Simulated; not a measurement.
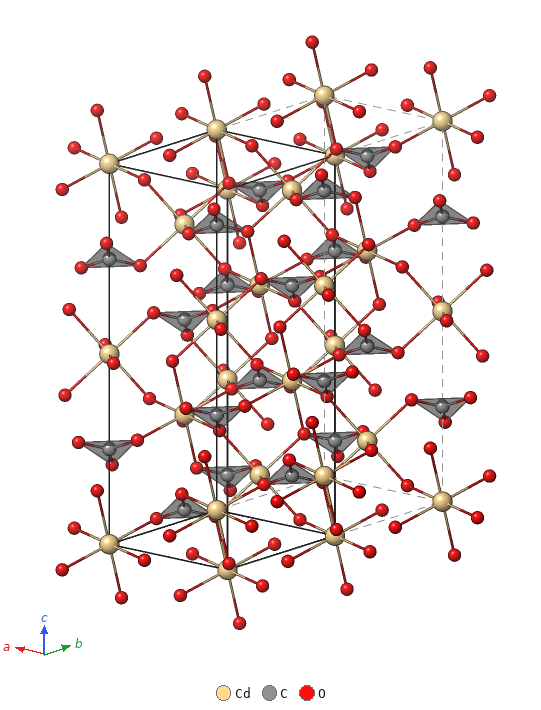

View from a general direction, drawn as a polyhedral model. One conventional unit cell is drawn solid; the view covers 1×2×1 cells. Some neighbours outside the box are added.

Unit-cell dimensions: a = 4.94 Å, b = 4.94 Å, c = 16.19 Å, α = 90.00°, β = 90.00°, γ = 120.00°.

The composition is CdCO3.

Lattice type?

Answer. Rhombohedral (trigonal R) lattice; the crystal system is trigonal.

To which atoms is each Cd bonded?

Answer. Each Cd has six O in an octahedral arrangement at about 2.3 Å.

To which atoms is each C bonded?

Answer. Each C has three O in a trigonal planar arrangement at about 1.3 Å.

Does the bonding give isolated units, chains, sheets or a framework?

Answer. The bonds build a three-dimensional framework.

Origin of the cell: a structure listed in the Materials Project. The structure drawn was relaxed with DFT, PBEsol, plane waves, PAW.

The PBEsol relaxation behind this (10 atoms in its input) took 17 s on 4 threads of Arm Neoverse V1, with a peak memory of 0.57 GiB. The host was shared, and the program was a development build.
